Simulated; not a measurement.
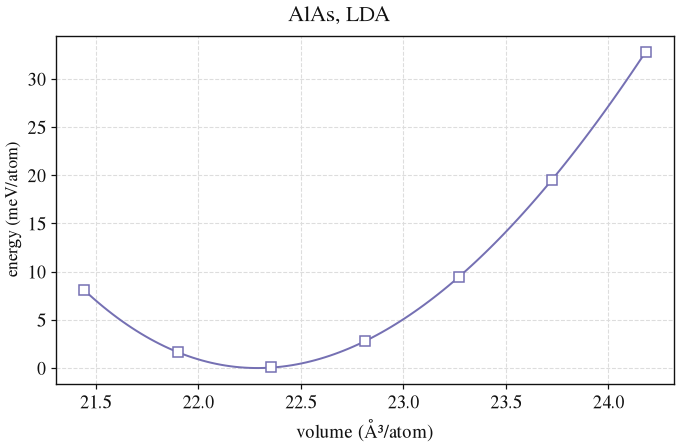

The plot gives the computed energy against volume for AlAs, space group P6_3mc (No. 186).

Cell as given: a = 4.002 Å, b = 4.002 Å, c = 6.578 Å, α = 90.00°, β = 90.00°, γ = 120.00°; 4 atoms.

Computed with an electronic-structure code: plane-wave DFT, no spin polarisation; energies at scaled volumes of the given cell, shape and fractions fixed, counted from the fit's minimum, third-order Birch-Murnaghan fit. Level: LDA.

k mesh 8×8×4; occupations Fermi–Dirac; smearing width 0.05 eV; potentials built-in PAW; wave cutoff 420 eV; density cutoff 1680 eV.

This calculation gives: equilibrium volume 22.29 Å³/atom and bulk modulus 75.6 GPa.

Now the level changes from LDA to PBEsol. What happens?

The equilibrium volume rises from 22.29 to 22.84 Å³/atom (+2.5 %) and the bulk modulus falls from 75.6 to 72.2 GPa (−4.5 %).

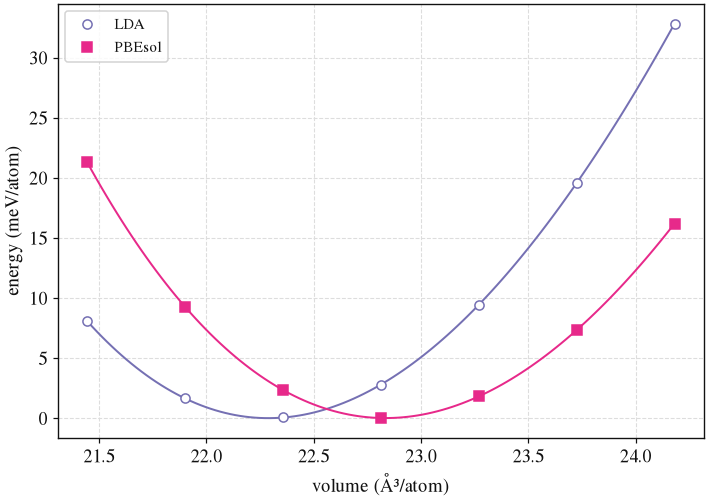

The two results together.

For both, limits of the calculation: the atomic fractions, and in a volume scan the shape, are frozen while scaling, which makes layered, chain and framework solids too stiff.

V0 and the bulk modulus come from third-order Birch–Murnaghan fits.

Wall-clock times with 4 atoms in the input: PBEsol single point (7 runs), 2.7 to 3.9 s each; LDA single point (7 runs), 2.5 to 4.3 s each; PBEsol equation of state, 21 s; LDA equation of state, 22 s. They ran on one thread of Intel Xeon at 2.3 GHz. The times give a sense of scale, and aren't a controlled comparison. The hosts were shared, and the program was a development build.
